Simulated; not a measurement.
Run report: LiSi₈O₁₆, geometry relaxation (part 1 of 3)

LiSi₈O₁₆ (defect cell, 25 atoms in the cell), computed with DFT PBE, scalar-relativistic, plane waves, PAW, spin-polarised.

The structure derives from a Materials Project entry. It belongs to a series of runs on one base structure; here: Li_i, charge +0, atoms relaxed at the host's cell.

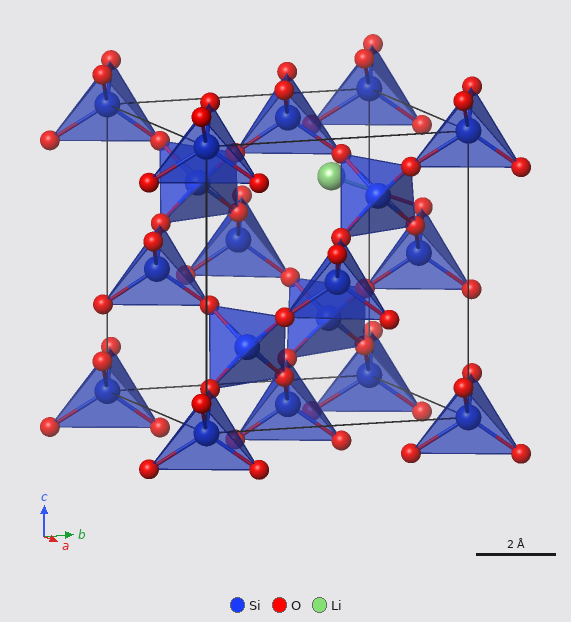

*The structure as given in the input (polyhedral view of the cell of the calculation, seen slightly off an axis; polyhedra are completed across the faces of the cell).*

## The input
```yaml
crystal:
  lattice:
    - [5.0262964608, -5.0262964608, 0.0]
    - [-5.0262964608, -5.0262964608, 0.0]
    - [0.0, 0.0, -7.3717295607]
  atoms:
    - { symbol: Si, position: [0.5, 0.5, 0.0] }
    - { symbol: Si, position: [0.0, 0.5, 0.5] }
    - { symbol: Si, position: [0.0, 1.0, 1.0] }
    - { symbol: Si, position: [0.5, 1.0, 0.5] }
    - { symbol: Si, position: [0.75, 0.25, 0.25] }
    - { symbol: Si, position: [0.25, 0.25, 0.75] }
    - { symbol: Si, position: [0.25, 0.75, 0.25] }
    - { symbol: Si, position: [0.75, 0.75, 0.75] }
    - { symbol: O, position: [0.9212397464, 0.3287602536, 0.375] }
    - { symbol: O, position: [0.4212397464, 0.3287602536, 0.875] }
    - { symbol: O, position: [0.4054517662, 0.8298546147, 0.3716715061], spin: 0.111 }
    - { symbol: O, position: [0.9117724671, 0.8139487676, 0.8720552536], spin: 0.111 }
    - { symbol: O, position: [0.8287602536, 0.0787602536, 0.125] }
    - { symbol: O, position: [0.3342377778, 0.0775625503, 0.6305770168], spin: 0.111 }
    - { symbol: O, position: [0.3210724091, 0.5648595349, 0.1298235662], spin: 0.111 }
    - { symbol: O, position: [0.8287602536, 0.5787602536, 0.625] }
    - { symbol: O, position: [0.6712397464, 0.4212397464, 0.125] }
    - { symbol: O, position: [0.1758791782, 0.4327253668, 0.6259823208], spin: 0.111 }
    - { symbol: O, position: [0.1787619632, 0.9131348445, 0.1348876721], spin: 0.111 }
    - { symbol: O, position: [0.6712397464, 0.9212397464, 0.625] }
    - { symbol: O, position: [0.5787602536, 0.1712397464, 0.375] }
    - { symbol: O, position: [0.0787602536, 0.1712397464, 0.875] }
    - { symbol: O, position: [0.0782200085, 0.6686509468, 0.370658305], spin: 0.111 }
    - { symbol: O, position: [0.5835447085, 0.6727555843, 0.8761287014], spin: 0.111 }
    - { symbol: Li, position: [0.2519957013, 0.759758977, 0.7441924577], spin: 0.111 }
  host:
    lattice:
      - [-2.5131482304, 2.5131482304, 3.6858647803]
      - [2.5131482304, -2.5131482304, 3.6858647803]
      - [2.5131482304, 2.5131482304, -3.6858647803]
    atoms:
      - { symbol: Si, position: [0.0, 0.0, 0.0] }
      - { symbol: Si, position: [0.75, 0.25, 0.5] }
      - { symbol: O, position: [0.375, 0.2174794929, 0.3424794929] }
      - { symbol: O, position: [0.9674794929, 0.625, 0.8424794929] }
      - { symbol: O, position: [0.7825205071, 0.125, 0.1575205071] }
      - { symbol: O, position: [0.875, 0.0325205071, 0.6575205071] }
basis:
  ecutwfc: 420
  xc_grid: 2
kpoints:
  mp_grid: { grid: [2, 2, 2], shift: [0.5, 0.5, 0.5] }
hamiltonian:
  xc: pbe
scf:
  occupations: { method: gaussian, width: 0.02 }
  lower_state_search: "off"
output:
  forces: true
  stress: false
  eigenvalues: true
  populations: true
  charged_corrections:
    defect_position: [0.25, 0.75, 0.75]
    epsilon: [[3.8795, 0.0, 0.0], [0.0, 3.8795, 0.0], [0.0, 0.0, 4.0911]]
  write_density: true
  write_potential: true
  elf: true
  volumetric_format: npy
magnetization:
  spin_polarized: true
relax:
  adjacent_minimum: "off"
  f_tol: 0.03
  max_steps: 40
```

Run on 8 threads of Arm Neoverse V1, 24 GiB of memory available, shared host.

Launched with:
```bash
dft run input.yaml --threads 8 --pin off --max-ram 16384MiB --backend cpu --events-out ev --progress --plain --runs-dir out
```

## What the program printed
```
Engine: dft, aarch64-unknown-linux-gnu
Pseudopotentials: kind: paw
Pseudopotential: Si, paw, valence charge 4, recommended cutoff 420 eV (normal), Si.paw
Pseudopotential: O, paw, valence charge 6, recommended cutoff 420 eV (normal), O.paw
Pseudopotential: Li, paw, valence charge 3, recommended cutoff 420 eV (normal), Li.paw
Functional definition: PBE
  parameter kappa = 0.804
  parameter beta = 0.06672455060314922
  exchange = pbe_x(kappa = kappa, mu = beta*pi^2/3)
  correlation = pbe_c(beta = beta)
Crystal: 25 atoms, lattice volume = 372.474 Å³
Basis set: ecut = 420 eV, 7285 PW (Γ), exchange–correlation on 96×96×100 points (8 copies of the dense FFT grid, shifted against one another)
Bands: 91, of which v1, the nominal top of the filled ones, is band 66 counted from 1 (65 counted from 0)
Symmetry: 1 space group operations
Space group: P1 (ITA 1), of the structure as read, at distance tolerance 7.2e-5 Å
Magnetic group: BNS 1.1 (UNI 1), of the structure as read, at distance tolerance 7.2e-5 Å
k-points: 4 of 8 (time reversal used)
Non-local potential: Si, projectors of the file, l = 0: 2, l = 1: 2, l = 2: 2
Non-local potential: O, projectors of the file, l = 0: 2, l = 1: 2, l = 2: 1
Non-local potential: Li, projectors of the file, l = 0: 3, l = 1: 2, l = 2: 1
PAW form: soft (Blöchl's): semilocal exchange-correlation on the pseudo side does not see the compensation charge
PAW one-centre angular grid: Si, 110 points (default); XC on 64 Gauss nodes
PAW one-centre angular grid: O, 110 points (default); XC on 64 Gauss nodes
PAW one-centre angular grid: Li, 110 points (default); XC on 64 Gauss nodes
Initial density: superposition of atomic densities (chi_scale 0.1, normalization cell, long waves kept (reshape's long-wave potential 0.19 eV rms))
Starting moments: Σ|m| = 0.999 μB on 9 of 25 sites
Initial wavefunctions: pseudopotential atomic-orbital guess
Functional: x = pbe(κ = 0.804, μ = 0.2195149727645171), c = pbe(β = 0.06672455060314922)
SCF iter   1: F=—  HF=-14407.760455 eV  |F-HF|=—  |Δ(HF+E_count)|=         —  Δρ=6.00e-2 (↑5.59e-2 ↓6.00e-2)  dr2=4.61e1  dr2_m=7.09e-2  M=0.949 μB ∫|m|=0.958 μB  β_m=0.30  ethr=3.10e-3  ⟨swp⟩=6.0  Hψ=3228  notcnv=0  defer=61
preconditioner: auto → Resta (q_TF=auto, 2.292 Å⁻¹)  ε∞=2.9  [insulator: Δε(μ)=0.047 eV  Ē_g=13.747 eV  σ=0.020 eV  W_gap=0.90  n_scr=80 (ndim 8)  ℏωp=18.9 eV  f_vac=0.131  D(μ)=8.08/eV (n_scr^D=56)  ε∞_Penn≈2.9]
spin=Collinear: Resta preconditioning applied to the charge; magnetization (m = ρ↑ − ρ↓) channel mixes plain (no charge-response kernel on spin).
SCF iter   2: F=—  HF=-14396.592807 eV  |F-HF|=—  |Δ(HF+E_count)|=    1.12e1  Δρ=2.74e-2 (↑2.46e-2 ↓2.74e-2)  dr2=9.53e0  dr2_m=3.69e-2  M=1.000 μB ∫|m|=1.009 μB  β_m=0.30  ethr=3.10e-3  ⟨swp⟩=3.0  Hψ=1424  notcnv=0  defer=168
SCF iter   3: F=—  HF=-14394.530240 eV  |F-HF|=—  |Δ(HF+E_count)|=    2.06e0  Δρ=1.44e-2 (↑1.40e-2 ↓1.44e-2)  dr2=1.34e0  dr2_m=2.01e-2  M=1.000 μB ∫|m|=1.012 μB  β_m=0.30  ethr=3.10e-3  ⟨swp⟩=2.5  Hψ=1229  notcnv=0  defer=168
SCF iter   4: F=—  HF=-14394.474696 eV  |F-HF|=—  |Δ(HF+E_count)|=   5.55e-2  Δρ=2.51e-3 (↑2.04e-3 ↓2.51e-3)  dr2=3.96e-2  dr2_m=1.10e-2  M=1.000 μB ∫|m|=1.010 μB  β_m=0.30  ethr=1.02e-3  ⟨swp⟩=3.5  Hψ=1200  notcnv=0  defer=169
SCF iter   5: F=—  HF=-14394.490191 eV  |F-HF|=—  |Δ(HF+E_count)|=   1.55e-2  Δρ=1.76e-3 (↑1.76e-3 ↓1.73e-3)  dr2=1.62e-2  dr2_m=6.10e-3  M=1.000 μB ∫|m|=1.009 μB  β_m=0.30  ethr=3.02e-5  ⟨swp⟩=3.1  Hψ=805  notcnv=0  defer=169
SCF iter   6: F=—  HF=-14394.504681 eV  |F-HF|=—  |Δ(HF+E_count)|=   1.45e-2  Δρ=1.06e-3 (↑1.06e-3 ↓1.05e-3)  dr2=1.76e-3  dr2_m=3.41e-3  M=1.000 μB ∫|m|=1.009 μB  β_m=0.30  ethr=1.24e-5  ⟨swp⟩=2.0  Hψ=1165  notcnv=0  defer=169
SCF iter   7: F=—  HF=-14394.507322 eV  |F-HF|=—  |Δ(HF+E_count)|=   2.64e-3  Δρ=7.92e-4 (↑7.92e-4 ↓7.52e-4)  dr2=6.20e-4  dr2_m=1.94e-3  M=1.000 μB ∫|m|=1.010 μB  β_m=0.30  ethr=1.35e-6  ⟨swp⟩=2.0  Hψ=879  notcnv=0  defer=169
Mixer restart at iter 7: flushing history
spin-set hold released at iteration 7 (site moments contracting): the magnetisation degrees of freedom join the quasi-Newton model from the next iteration; the mixer history was flushed
SCF iter   8: F=—  HF=-14394.508443 eV  |F-HF|=—  |Δ(HF+E_count)|=   1.12e-3  Δρ=6.07e-4 (↑6.07e-4 ↓5.63e-4)  dr2=4.78e-4  dr2_m=1.12e-3  M=1.000 μB ∫|m|=1.010 μB  β_m=0.65  ethr=4.73e-7  ⟨swp⟩=2.0  Hψ=970  notcnv=0  defer=169
SCF iter   9: F=—  HF=-14394.510051 eV  |F-HF|=—  |Δ(HF+E_count)|=   1.61e-3  Δρ=7.14e-5 (↑6.89e-5 ↓7.14e-5)  dr2=1.04e-4  dr2_m=7.03e-6  M=1.000 μB ∫|m|=1.013 μB  β_m=0.82  ethr=3.65e-7  ⟨swp⟩=3.0  Hψ=1129  notcnv=0  defer=169
SCF iter  10: F=—  HF=-14394.510084 eV  |F-HF|=—  |Δ(HF+E_count)|=   3.25e-5  Δρ=6.58e-5 (↑6.58e-5 ↓6.29e-5)  dr2=4.73e-5  dr2_m=2.19e-7  M=1.000 μB ∫|m|=1.013 μB  β_m=0.70  ethr=7.96e-8  ⟨swp⟩=2.0  Hψ=1125  notcnv=0  defer=169
iter 11 did not close the SCF: its close was put off for a magnetic moment that had not settled (scf_convergence_deferred on its scf_iter line)
SCF iter  11: F=-14394.510077 eV  HF=-14394.510076 eV  |F-HF|=6.69e-7  |Δ(HF+E_count)|=   7.55e-6  Δρ=1.08e-5 (↑9.82e-6 ↓1.08e-5)  dr2=1.58e-6  dr2_m=7.49e-8  M=1.000 μB ∫|m|=1.013 μB  β_m=0.78  ethr=1.72e-8  ⟨swp⟩=23.6  Hψ=8450  notcnv=0
SCF iter  12: F=-14394.510077 eV  HF=-14394.510077 eV  |F-HF|=2.19e-7  |Δ(HF+E_count)|=   1.16e-6  Δρ=4.63e-6 (↑4.63e-6 ↓3.46e-6)  dr2=2.60e-7  dr2_m=1.08e-8  M=1.000 μB ∫|m|=1.013 μB  ethr=1.21e-9  ⟨swp⟩=8.6  Hψ=5214  notcnv=0
SCF 1 converged in 12 iterations: F = -14394.510077 eV  dr2 = 2.60e-7
  greatest PAW one-centre occupation: 1.000 electrons in one spin orbital (limit 2), on the Li atom at site 24 (counted from 0), in its partial waves of l = 0
relax step   1: F+E_penalty+E_count = -14394.51007738 eV  Δ(F+E_penalty+E_count) = +0.000e0 eV  max|allowed force component| = 5.121e0 eV/Å  Δτ_max = 0.0000 Å  (12 SCF iters, dr2 threshold 2.25e-5 eV, accepted)
Initial density: handed on by an earlier stage of this run
Starting moments: Σ|m| = 0.999 μB on 9 of 25 sites; this step starts from the density that it was given
Initial wavefunctions: those handed on with the density
iter 1 solved again at ethr=8.43e-5 eV; its pass at ethr=3.10e-3 eV (dr2=1.10e-1 eV) is discarded
SCF iter   1: F=—  HF=-14395.212873 eV  |F-HF|=—  |Δ(HF+E_count)|=         —  Δρ=3.28e-3 (↑2.53e-3 ↓3.28e-3)  dr2=1.13e-1  dr2_m=2.69e-3  M=1.000 μB ∫|m|=1.013 μB  β_m=0.30  ethr=8.43e-5  ⟨swp⟩=1.0  Hψ=2334  notcnv=0  defer=172
preconditioner: auto → Resta (q_TF=auto, 2.292 Å⁻¹)  ε∞=3.3  [insulator: Δε(μ)=0.214 eV  Ē_g=12.563 eV  σ=0.020 eV  W_gap=1.00  n_scr=80 (ndim 8)  ℏωp=18.9 eV  f_vac=0.212  D(μ)=0.00/eV (n_scr^D=0)  ε∞_Penn≈3.3]
spin=Collinear: Resta preconditioning applied to the charge; magnetization (m = ρ↑ − ρ↓) channel mixes plain (no charge-response kernel on spin).
SCF iter   2: F=—  HF=-14395.194868 eV  |F-HF|=—  |Δ(HF+E_count)|=   1.80e-2  Δρ=2.25e-3 (↑1.68e-3 ↓2.25e-3)  dr2=5.03e-2  dr2_m=1.49e-3  M=1.000 μB ∫|m|=1.013 μB  β_m=0.59  ethr=8.43e-5  ⟨swp⟩=2.0  Hψ=591  notcnv=0  defer=172
SCF iter   3: F=—  HF=-14395.186425 eV  |F-HF|=—  |Δ(HF+E_count)|=   8.44e-3  Δρ=3.76e-4 (↑3.73e-4 ↓3.76e-4)  dr2=1.93e-3  dr2_m=4.95e-5  M=1.000 μB ∫|m|=1.011 μB  β_m=0.58  ethr=3.84e-5  ⟨swp⟩=3.0  Hψ=1144  notcnv=0  defer=172
SCF iter   4: F=—  HF=-14395.186144 eV  |F-HF|=—  |Δ(HF+E_count)|=   2.81e-4  Δρ=1.68e-4 (↑1.43e-4 ↓1.68e-4)  dr2=3.72e-4  dr2_m=1.36e-5  M=1.000 μB ∫|m|=1.011 μB  β_m=0.76  ethr=1.47e-6  ⟨swp⟩=2.0  Hψ=939  notcnv=0  defer=172
iter 5 did not close the SCF: its close was put off for a magnetic moment that had not settled (scf_convergence_deferred on its scf_iter line)
SCF iter   5: F=-14395.186134 eV  HF=-14395.186145 eV  |F-HF|=1.19e-5  |Δ(HF+E_count)|=   1.79e-6  Δρ=6.12e-5 (↑5.50e-5 ↓6.12e-5)  dr2=4.31e-5  dr2_m=9.13e-7  M=1.000 μB ∫|m|=1.011 μB  β_m=0.71  ethr=7.63e-8  ⟨swp⟩=20.4  Hψ=7693  notcnv=0
SCF iter   6: F=-14395.186143 eV  HF=-14395.186146 eV  |F-HF|=3.42e-6  |Δ(HF+E_count)|=   5.54e-7  Δρ=2.00e-5 (↑1.96e-5 ↓2.00e-5)  dr2=8.32e-6  dr2_m=5.15e-8  M=1.000 μB ∫|m|=1.011 μB  ethr=3.29e-8  ⟨swp⟩=11.4  Hψ=5881  notcnv=0
SCF 2 converged in 6 iterations: F = -14395.186143 eV  dr2 = 8.32e-6
[... from here on the iterations of each SCF are left out, up to the last one ...]
relax step   2: F+E_penalty+E_count = -14395.18614257 eV  Δ(F+E_penalty+E_count) = -6.761e-1 eV  max|allowed force component| = 3.171e0 eV/Å  Δτ_max = 0.1121 Å  (6 SCF iters, dr2 threshold 1.00e-4 eV, accepted)
preconditioner: auto → Resta (q_TF=auto, 2.292 Å⁻¹)  ε∞=3.3  [insulator: Δε(μ)=0.183 eV  Ē_g=12.542 eV  σ=0.020 eV  W_gap=1.00  n_scr=80 (ndim 8)  ℏωp=18.9 eV  f_vac=0.209  D(μ)=0.00/eV (n_scr^D=0)  ε∞_Penn≈3.3]
spin=Collinear: Resta preconditioning applied to the charge; magnetization (m = ρ↑ − ρ↓) channel mixes plain (no charge-response kernel on spin).
SCF 3 converged in 7 iterations: F = -14395.650065 eV  dr2 = 5.54e-6
relax step   3: F+E_penalty+E_count = -14395.65006524 eV  Δ(F+E_penalty+E_count) = -4.639e-1 eV  max|allowed force component| = 5.824e-1 eV/Å  Δτ_max = 0.2000 Å  (7 SCF iters, dr2 threshold 1.00e-4 eV, accepted)
preconditioner: auto → Resta (q_TF=auto, 2.292 Å⁻¹)  ε∞=3.3  [insulator: Δε(μ)=0.153 eV  Ē_g=12.525 eV  σ=0.020 eV  W_gap=1.00  n_scr=80 (ndim 8)  ℏωp=18.9 eV  f_vac=0.207  D(μ)=0.00/eV (n_scr^D=0)  ε∞_Penn≈3.3]
spin=Collinear: Resta preconditioning applied to the charge; magnetization (m = ρ↑ − ρ↓) channel mixes plain (no charge-response kernel on spin).
SCF 4 converged in 7 iterations: F = -14395.704795 eV  dr2 = 9.79e-7
relax step   4: F+E_penalty+E_count = -14395.70479483 eV  Δ(F+E_penalty+E_count) = -5.473e-2 eV  max|allowed force component| = 2.427e-1 eV/Å  Δτ_max = 0.1565 Å  (7 SCF iters, dr2 threshold 2.12e-5 eV, accepted)
preconditioner: auto → Resta (q_TF=auto, 2.292 Å⁻¹)  ε∞=3.3  [insulator: Δε(μ)=0.134 eV  Ē_g=12.517 eV  σ=0.020 eV  W_gap=1.00  n_scr=80 (ndim 8)  ℏωp=18.9 eV  f_vac=0.206  D(μ)=0.00/eV (n_scr^D=0)  ε∞_Penn≈3.3]
spin=Collinear: Resta preconditioning applied to the charge; magnetization (m = ρ↑ − ρ↓) channel mixes plain (no charge-response kernel on spin).
SCF 5 converged in 7 iterations: F = -14395.727919 eV  dr2 = 8.49e-7
relax step   5: F+E_penalty+E_count = -14395.72791893 eV  Δ(F+E_penalty+E_count) = -2.312e-2 eV  max|allowed force component| = 3.834e-1 eV/Å  Δτ_max = 0.1749 Å  (7 SCF iters, dr2 threshold 3.68e-6 eV, accepted)
preconditioner: auto → Resta (q_TF=auto, 2.292 Å⁻¹)  ε∞=3.3  [insulator: Δε(μ)=0.115 eV  Ē_g=12.514 eV  σ=0.020 eV  W_gap=1.00  n_scr=80 (ndim 8)  ℏωp=18.9 eV  f_vac=0.206  D(μ)=0.00/eV (n_scr^D=0)  ε∞_Penn≈3.3]
spin=Collinear: Resta preconditioning applied to the charge; magnetization (m = ρ↑ − ρ↓) channel mixes plain (no charge-response kernel on spin).
SCF 6 converged in 6 iterations: F = -14395.748183 eV  dr2 = 3.36e-6
relax step   6: F+E_penalty+E_count = -14395.74818310 eV  Δ(F+E_penalty+E_count) = -2.026e-2 eV  max|allowed force component| = 3.136e-1 eV/Å  Δτ_max = 0.1957 Å  (6 SCF iters, dr2 threshold 2.55e-5 eV, accepted)
preconditioner: auto → Resta (q_TF=auto, 2.292 Å⁻¹)  ε∞=3.3  [insulator: Δε(μ)=0.094 eV  Ē_g=12.540 eV  σ=0.020 eV  W_gap=1.00  n_scr=80 (ndim 8)  ℏωp=18.9 eV  f_vac=0.208  D(μ)=0.06/eV (n_scr^D=0)  ε∞_Penn≈3.3]
spin=Collinear: Resta preconditioning applied to the charge; magnetization (m = ρ↑ − ρ↓) channel mixes plain (no charge-response kernel on spin).
SCF 7 converged in 6 iterations: F = -14395.779608 eV  dr2 = 1.78e-5
relax step   7: F+E_penalty+E_count = -14395.77960794 eV  Δ(F+E_penalty+E_count) = -3.142e-2 eV  max|allowed force component| = 8.564e-2 eV/Å  Δτ_max = 0.2000 Å  (6 SCF iters, dr2 threshold 6.58e-5 eV, accepted)
preconditioner: auto → Resta (q_TF=auto, 2.292 Å⁻¹)  ε∞=3.3  [insulator: Δε(μ)=0.064 eV  Ē_g=12.561 eV  σ=0.020 eV  W_gap=0.98  n_scr=80 (ndim 8)  ℏωp=18.9 eV  f_vac=0.210  D(μ)=1.09/eV (n_scr^D=0)  ε∞_Penn≈3.3]
spin=Collinear: Resta preconditioning applied to the charge; magnetization (m = ρ↑ − ρ↓) channel mixes plain (no charge-response kernel on spin).
SCF 8 converged in 10 iterations: F = -14395.794845 eV  dr2 = 9.15e-9
relax step   8: F+E_penalty+E_count = -14395.79484528 eV  Δ(F+E_penalty+E_count) = -1.524e-2 eV  max|allowed force component| = 1.078e-1 eV/Å  Δτ_max = 0.2000 Å  (10 SCF iters, accepted)
preconditioner: auto → Resta (q_TF=auto, 2.292 Å⁻¹)  ε∞=3.3  [insulator: Δε(μ)=0.083 eV  Ē_g=12.565 eV  σ=0.020 eV  W_gap=1.00  n_scr=80 (ndim 8)  ℏωp=18.9 eV  f_vac=0.209  D(μ)=0.19/eV (n_scr^D=0)  ε∞_Penn≈3.3]
spin=Collinear: Resta preconditioning applied to the charge; magnetization (m = ρ↑ − ρ↓) channel mixes plain (no charge-response kernel on spin).
SCF 9 converged in 8 iterations: F = -14395.798381 eV  dr2 = 2.22e-8
relax step   9: F+E_penalty+E_count = -14395.79838119 eV  Δ(F+E_penalty+E_count) = -3.536e-3 eV  max|allowed force component| = 3.504e-2 eV/Å  Δτ_max = 0.0526 Å  (8 SCF iters, accepted)
SCF iter   1: F=—  HF=-14395.800746 eV  |F-HF|=—  |Δ(HF+E_count)|=         —  Δρ=1.04e-3 (↑9.05e-4 ↓1.04e-3)  dr2=8.50e-3  dr2_m=1.34e-4  M=0.998 μB ∫|m|=1.005 μB  β_m=0.30  ethr=6.96e-5  ⟨swp⟩=3.1  Hψ=1492  notcnv=0  defer=168
preconditioner: auto → Resta (q_TF=auto, 2.292 Å⁻¹)  ε∞=3.3  [insulator: Δε(μ)=0.077 eV  Ē_g=12.561 eV  σ=0.020 eV  W_gap=0.99  n_scr=80 (ndim 8)  ℏωp=18.9 eV  f_vac=0.210  D(μ)=0.36/eV (n_scr^D=0)  ε∞_Penn≈3.3]
spin=Collinear: Resta preconditioning applied to the charge; magnetization (m = ρ↑ − ρ↓) channel mixes plain (no charge-response kernel on spin).
SCF iter   2: F=—  HF=-14395.799914 eV  |F-HF|=—  |Δ(HF+E_count)|=   8.31e-4  Δρ=7.55e-4 (↑6.56e-4 ↓7.55e-4)  dr2=4.52e-3  dr2_m=7.46e-5  M=0.998 μB ∫|m|=1.005 μB  β_m=0.65  ethr=6.49e-6  ⟨swp⟩=1.0  Hψ=840  notcnv=0  defer=168
SCF iter   3: F=—  HF=-14395.799168 eV  |F-HF|=—  |Δ(HF+E_count)|=   7.46e-4  Δρ=1.29e-4 (↑1.29e-4 ↓1.29e-4)  dr2=1.27e-4  dr2_m=1.82e-7  M=0.999 μB ∫|m|=1.005 μB  β_m=0.62  ethr=3.45e-6  ⟨swp⟩=2.0  Hψ=1094  notcnv=0  defer=168
SCF iter   4: F=—  HF=-14395.799145 eV  |F-HF|=—  |Δ(HF+E_count)|=   2.35e-5  Δρ=5.34e-5 (↑5.34e-5 ↓5.34e-5)  dr2=1.93e-5  dr2_m=8.72e-8  M=0.999 μB ∫|m|=1.005 μB  β_m=0.81  ethr=9.67e-8  ⟨swp⟩=2.0  Hψ=976  notcnv=0  defer=168
SCF iter   5: F=—  HF=-14395.799154 eV  |F-HF|=—  |Δ(HF+E_count)|=   9.68e-6  Δρ=2.01e-5 (↑1.98e-5 ↓2.01e-5)  dr2=3.86e-6  dr2_m=9.38e-9  M=0.999 μB ∫|m|=1.005 μB  β_m=0.72  ethr=1.47e-8  ⟨swp⟩=2.0  Hψ=1053  notcnv=0  defer=168
SCF iter   6: F=—  HF=-14395.799153 eV  |F-HF|=—  |Δ(HF+E_count)|=   1.26e-6  Δρ=5.73e-6 (↑5.73e-6 ↓5.59e-6)  dr2=3.64e-7  dr2_m=8.32e-10  M=0.999 μB ∫|m|=1.005 μB  β_m=0.85  ethr=2.94e-9  ⟨swp⟩=2.0  Hψ=912  notcnv=0  defer=168
SCF iter   7: F=—  HF=-14395.799153 eV  |F-HF|=—  |Δ(HF+E_count)|=   8.79e-8  Δρ=3.08e-6 (↑3.08e-6 ↓3.03e-6)  dr2=1.06e-7  dr2_m=1.09e-10  M=0.999 μB ∫|m|=1.005 μB  β_m=0.76  ethr=7.63e-11  ⟨swp⟩=17.0  Hψ=5969  notcnv=0
SCF iter   8: F=-14395.799153 eV  HF=-14395.799153 eV  |F-HF|=3.81e-9  |Δ(HF+E_count)|=   8.72e-9  Δρ=4.30e-7 (↑4.30e-7 ↓4.18e-7)  dr2=3.01e-9  dr2_m=2.62e-11  M=0.999 μB ∫|m|=1.005 μB  ethr=7.63e-11  ⟨swp⟩=8.8  Hψ=4270  notcnv=0
SCF 10 converged in 8 iterations: F = -14395.799153 eV  dr2 = 3.01e-9
relax step  10: F+E_penalty+E_count = -14395.79915305 eV  Δ(F+E_penalty+E_count) = -7.719e-4 eV  max|allowed force component| = 1.765e-2 eV/Å  Δτ_max = 0.0255 Å  (8 SCF iters, accepted)
```

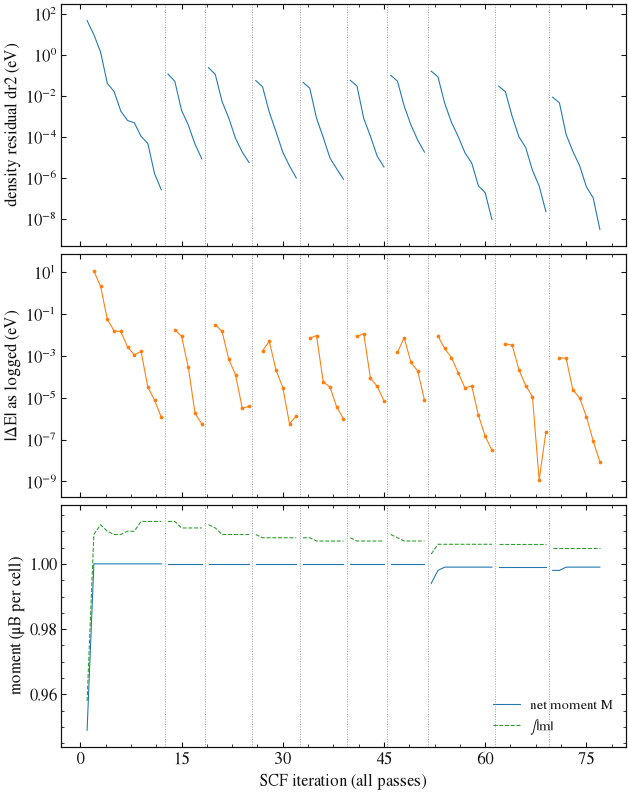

*Convergence of the self-consistent field: density residual dr2, size of the energy change and magnetic moment against the SCF iteration. The dotted lines part the SCF passes of the relaxation: geometry steps, rejected trials and re-solves on a re-selected basis.*

The 10 passes take 6 to 12 iterations each, 77 in all. The net moment stays at 1.0 μB per cell.

The PBE relaxation behind this (25 atoms in its input) took 79 s of wall time on 8 threads of Arm Neoverse V1. The machine was shared with other jobs. The program was a development build.
